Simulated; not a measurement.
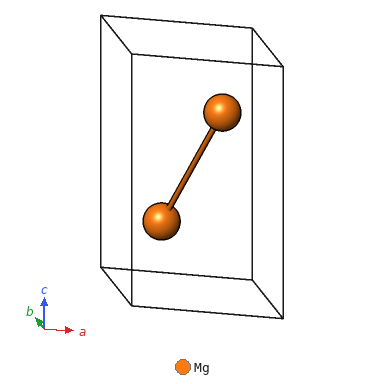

System: Mg, space group P6_3/mmc (No. 194). The picture shows the conventional cell.

Starting cell:
```
CELL_PARAMETERS angstrom
3.20927 0.00000 0.00000
-1.60464 2.77931 0.00000
0.00000 0.00000 5.21033
ATOMIC_POSITIONS crystal
Mg 0.33333 0.66667 0.25000
Mg 0.66667 0.33333 0.75000
```

One of the inputs:
```
crystal:
  lattice:
    - [3.2092715325, 0.0, 0.0]
    - [-1.6046357662, 2.7793106748, 0.0]
    - [0.0, 0.0, 5.21033]
  atoms:
    - { symbol: Mg, position: [0.3333333333, 0.6666666667, 0.25] }
    - { symbol: Mg, position: [0.6666666667, 0.3333333333, 0.75] }
kpoints:
  mp_grid: { grid: [12, 12, 7] }
  band_path:
    path:
      - [0.0, 0.0, 0.0]
      - [0.5, 0.0, 0.0]
      - [0.3333333333, 0.3333333333, 0.0]
      - [0.0, 0.0, 0.0]
      - [0.0, 0.0, 0.5]
      - [0.5, 0.0, 0.5]
      - [0.3333333333, 0.3333333333, 0.5]
      - [0.0, 0.0, 0.5]
      - [0.5, 0.0, 0.5]
    npoints: 8
scf:
  occupations: { method: fermi_dirac, width: 0.08 }
hamiltonian:
  xc: pbe
  pseudopotentials: { kind: all_electron, lapw: { basis_error: 0.0005 } }
output:
  forces: true
  stress: true
  eigenvalues: true
  populations: true
  dos: { projected: true, de: 0.2, e_range: [-14, 8] }
```

How it was computed, with an electronic-structure code: periodic Kohn-Sham DFT of a crystal at fixed atoms, scaled to the stated factor times the given cell, energy less spherical unpolarised free atoms. Level: PBE.

```
           setting              value
            method  all-electron LAPW
        relativity             scalar
            k mesh            12×12×7
       occupations        Fermi–Dirac
    smearing width            0.08 eV
basis error target     0.5 (meV/atom)
           nucleus           Gaussian
```

V(given) is 23.24 Å³/atom.

Describe the result: the energy less free atoms against V/V(given). The V/V(given) takes the values 0.941, 0.980, 1.000, 1.020, 1.060.

A third-order Birch–Murnaghan fit gives V0 = 22.92 Å³/atom, B0 = 36.1 GPa and B′ = 4.4. The energy less free atoms is −1.4963 eV/atom at V/V(given) 0.941 and −1.4898 eV/atom at 1.060; the lowest computed point is at V/V(given) 0.980 (−1.5023 eV/atom), and no other minimum shows.

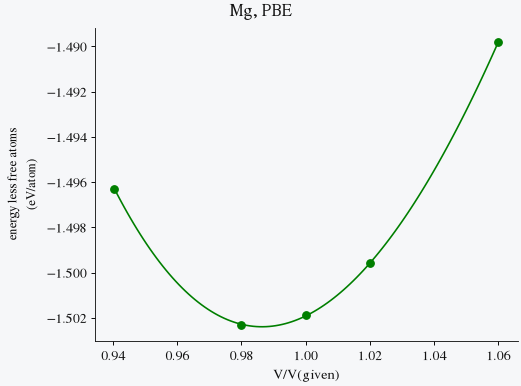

Keep in mind: the atomic fractions, and in a volume scan the shape, are frozen while scaling, which makes layered, chain and framework solids too stiff.

Time and hardware: 5 timed runs behind this (inputs of 2 atoms) took 2.5 to 5.6 s of wall time each (median 2.6 s), on one thread of Intel Xeon 6975P-C (Granite Rapids), where recorded. Some hosts were shared with other jobs. The program was a development build.
